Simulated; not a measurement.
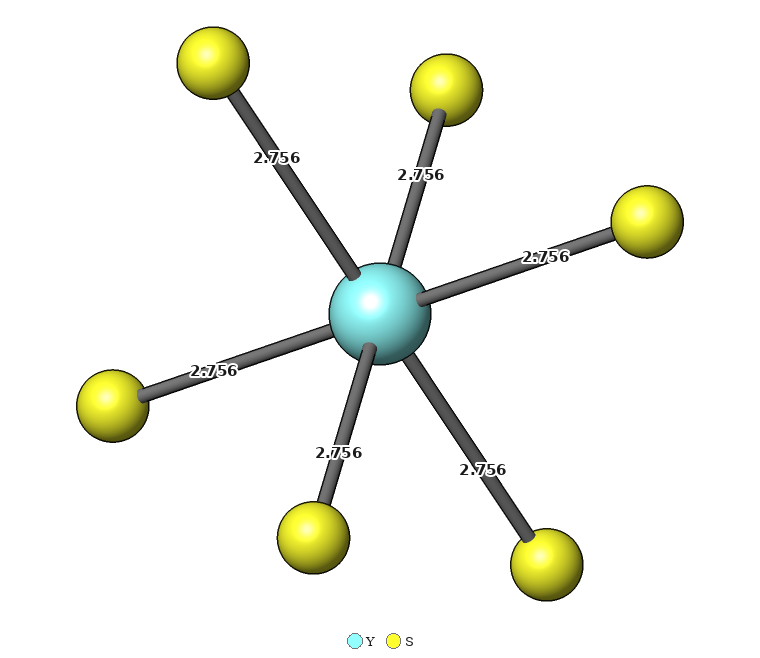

The surroundings of site Y1 (at 0.000, 0.000, 0.000) in YTlS$_{2}$ in space group R-3m, with bond lengths in Å.

Origin of the cell: the input geometry of an electronic-structure calculation (not necessarily at equilibrium).

```
Y Tl S
1.0
     4.01983    0.00000    0.00000
    -2.00991    3.48127    0.00000
     0.00000    0.00000   22.46466
Y Tl S
3 3 6
Direct
  0.00000 0.00000 0.00000
  0.66667 0.33333 0.33333
  0.33333 0.66667 0.66667
  0.33333 0.66667 0.16667
  0.00000 0.00000 0.50000
  0.66667 0.33333 0.83333
  0.66667 0.33333 0.06620
  0.00000 0.00000 0.26713
  0.33333 0.66667 0.39953
  0.66667 0.33333 0.60047
  0.00000 0.00000 0.73287
  0.33333 0.66667 0.93380
```

Bond valence s = exp((R0 − d)/b), R0 fitted to published crystal structures with b = 0.37 Å; R0 in Å: Y3+–S 2.482.

Calculate the bond-valence sum of Y1 from the bonds drawn.

6 × 0.477 = 2.86 v.u., against a formal valence of 3: underbonded (bonds long for this ion) by 0.14.

Further R0 (Å): Tl+–S 2.538.

And over the whole structure?

```
site              x, y, z  formal valence  bond-valence sum  difference
  Y1  0.000, 0.000, 0.000              +3              2.87       -0.13
 Tl1  0.333, 0.667, 0.167              +1              0.91       -0.09
  S1  0.667, 0.333, 0.066              −2              1.89       -0.11
```

These sums include all anions within 5 Å. The global instability index (root mean square of the differences over all atoms) is 0.11 v.u.: moderate strain, common in real structures. The cell was not relaxed for this table, and a volume that is off by a few per cent shifts all sums together.

Time and hardware: the PBE+D3(BJ) single point behind this (16 atoms in its input) took 7.8 s (wall time) on 4 threads (processor not recorded). The command was `dft run input.yaml --threads 4 --pin off --max-ram 5120MiB --backend cpu --events-out ev --progress --plain --runs-dir out`. The program was a development build.
